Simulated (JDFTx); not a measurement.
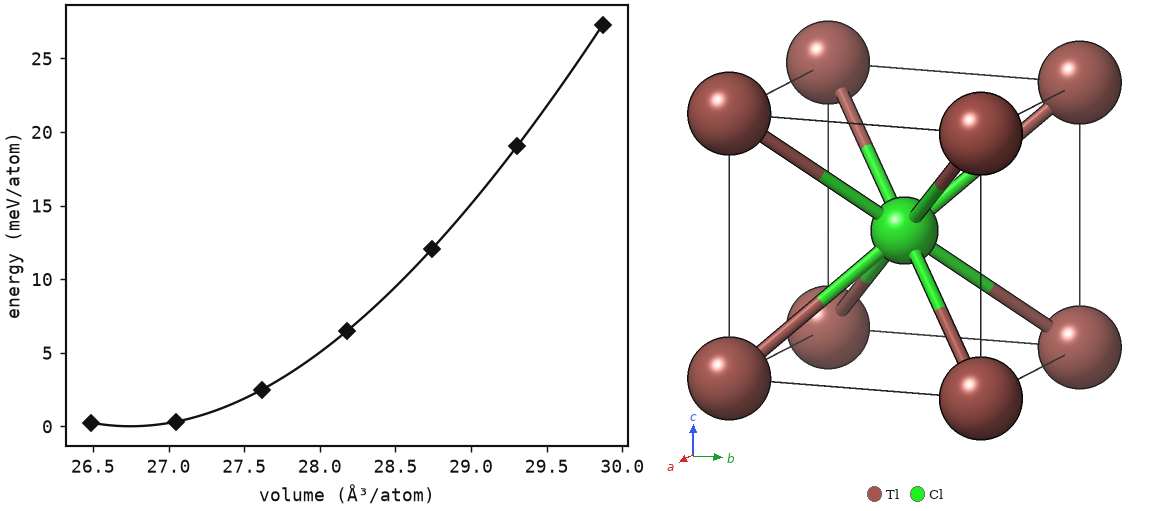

The figure shows the energy against volume for TlCl, space group Pm-3m (No. 221). The conventional cell is drawn beside the plot.

Starting cell:
```
CELL_PARAMETERS angstrom
3.83400 0.00000 0.00000
0.00000 3.83400 0.00000
0.00000 0.00000 3.83400
ATOMIC_POSITIONS crystal
Tl 0.00000 0.00000 0.00000
Cl 0.50000 0.50000 0.50000
```

Computed with JDFTx 1.7.0 (patched build): plane-wave DFT, no spin polarisation; energies at scaled volumes of the given cell, shape and fractions fixed, counted from the fit's minimum, third-order Birch-Murnaghan fit. Level: PBEsol.

- k mesh: 7×7×7
- occupations: Fermi–Dirac
- smearing width: 0.05 eV
- potentials: PseudoDojo SR PBEsol 0.4.1 standard
- wave cutoff: 843.6 eV
- density cutoff: 6748 eV

This calculation gives: equilibrium volume 26.75 Å³/atom and bulk modulus 30.2 GPa.

Now Cl is replaced by Br on all its sites, which gives TlBr in the same structure. What happens?

The equilibrium volume rises from 26.75 to 29.96 Å³/atom (+12 %) and the bulk modulus falls from 30.2 to 27.1 GPa (−10 %).

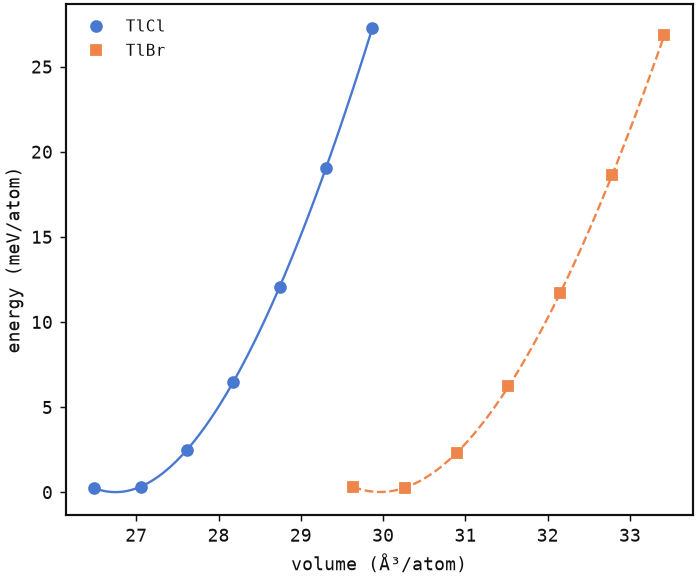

The two results together.

For both, limits of the calculation: spin-orbit coupling left out, heavy elements.

V0 and the bulk modulus come from third-order Birch–Murnaghan fits.
